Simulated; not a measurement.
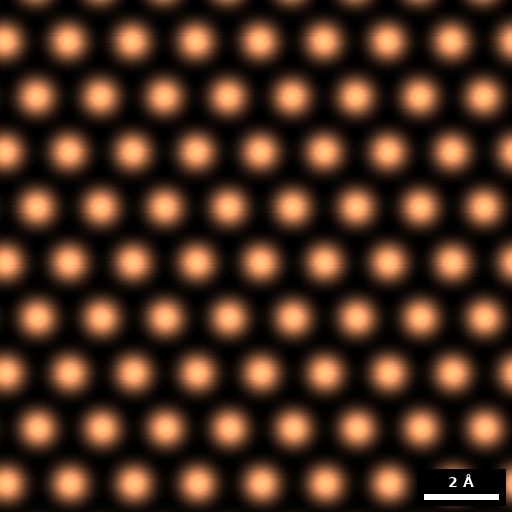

An image along [111] of one of the structures below (computed or model cells, partly hypothetical, each in its standard cell). Simulation: incoherent imaging, intensity Z^1.7 per atom, probe width 0.80 Å, thin sample. The probe carries 15 % of its weight in a tail 2.5 times as wide. A slight drift was added.

A. Ge
Space group P6_3/mmc (No. 194). a = 3.035 Å, b = 3.035 Å, c = 4.701 Å, α = 90.00°, β = 90.00°, γ = 120.00°
| atom | site | symmetry | x | y | z |
| --- | --- | --- | --- | --- | --- |
| Ge | 2c | -6m2 | 0.3333 | 0.6667 | 0.2500 |

B. Ge
Space group Fd-3m:1 (No. 227). a = 5.894 Å, b = 5.894 Å, c = 5.894 Å, α = 90.00°, β = 90.00°, γ = 90.00°
| atom | site | symmetry | x | y | z |
| --- | --- | --- | --- | --- | --- |
| Ge | 8a | -43m | 0.0000 | 0.0000 | 0.0000 |

C. Ge
Space group Im-3m (No. 229). a = 3.382 Å, b = 3.382 Å, c = 3.382 Å, α = 90.00°, β = 90.00°, γ = 90.00°
| atom | site | symmetry | x | y | z |
| --- | --- | --- | --- | --- | --- |
| Ge | 2a | m-3m | 0.0000 | 0.0000 | 0.0000 |

D. Ge
Space group Fm-3m (No. 225). a = 4.277 Å, b = 4.277 Å, c = 4.277 Å, α = 90.00°, β = 90.00°, γ = 90.00°
| atom | site | symmetry | x | y | z |
| --- | --- | --- | --- | --- | --- |
| Ge | 4a | m-3m | 0.0000 | 0.0000 | 0.0000 |

Question: Which structure was imaged?

Answer: D, Ge. Along [111] the projected cells are A 2.55 × 2.92 Å, 116°; B 2.41 × 2.41 Å, 120°; C 2.76 × 2.76 Å, 120°; D 1.75 × 1.75 Å, 120°. The image repeats as D does.

Structure D: the geometry relaxed with the program, DFT, PBE, plane waves (420 eV) with PAW, scalar-relativistic; the starting structure was generated, so it need not be a known form of this composition.

Timing: 4 timed runs behind this took 0.98 to 46 s of wall time each, on 1 to 4 threads of Intel Xeon Platinum 8259CL (Skylake/Cascade Lake), where recorded. Of these: PBE relaxation, 7.5 s on one thread. Launch command of the longest: `dft run input.yaml --threads 1 --pin off --max-ram 3584MiB --backend cpu --events-out ev --progress --plain --runs-dir out`. Some hosts were shared, so the times are rough. The program was a development build.
